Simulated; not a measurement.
SiC

The calculation's input:

```
crystal:
  lattice:
    - [0.0, 2.1898640927, 2.1898640927]
    - [2.1898640927, 0.0, 2.1898640927]
    - [2.1898640927, 2.1898640927, 0.0]
  atoms:
    - { symbol: Si, position: [-0.0098867483, -0.0098867483, -0.0098867483] }
    - { symbol: C, position: [0.75, 0.75, 0.75] }
basis:
  ecutwfc: 420
kpoints:
  mp_grid: { grid: [10, 10, 10] }
hamiltonian:
  xc: pbe
scf:
  occupations: { method: gaussian, width: 0.05 }
output:
  forces: true
  stress: true
  eigenvalues: true
  write_density: true
  write_potential: true
  elf: true
  volumetric_format: npy
```

Run with:

```sh
dft run input.yaml --threads 1 --pin off --max-ram 2560MiB --backend cpu --events-out ev --progress --plain --runs-dir out
```

Below, planes, directions and counts refer to the conventional cell (a = 3.10 Å, b = 3.10 Å, c = 7.59 Å, α = 90.00°, β = 90.00°, γ = 120.00°).

Space group R3m; changed on purpose from its base cell (all Si atoms moved +0.075 Å, as atom 1 towards its neighbour atom 2 (C) at 1.896 A); not relaxed (largest force 1.6 eV/Å).

Level of theory: DFT PBE, scalar-relativistic, plane waves, PAW.

### What will maps of the valence pseudo-density and electron localisation function show?

Si–C (1.82 Å): ρ at the midpoint is about 0.98 e/Å³; the ELF peaks at about 0.95 between the atoms (a covalent bond).

### Metal or insulator at this level of theory?

It is gapped, with a Kohn–Sham gap of 1.2 eV at the computed k-points (the band edges may lie off the mesh, which would make the gap smaller).

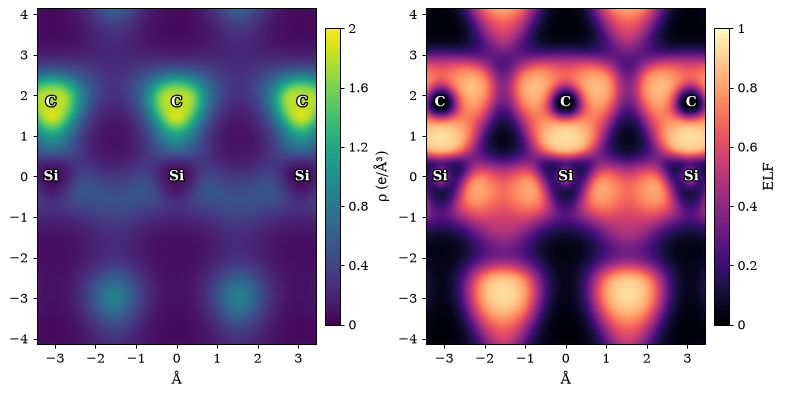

Computed valence pseudo-density and electron localisation function on the (010) plane of the conventional cell, in this order. Atoms just off the plane (Si, 0.9 Å away and C, 0.9 Å away) can leave unmarked features too.

The PBE single point behind this (2 atoms in its input) needed 2.8 s (wall time) on one thread of Arm Neoverse V2, with a peak memory of 0.29 GiB. The host was shared with other jobs. The program was a development build.
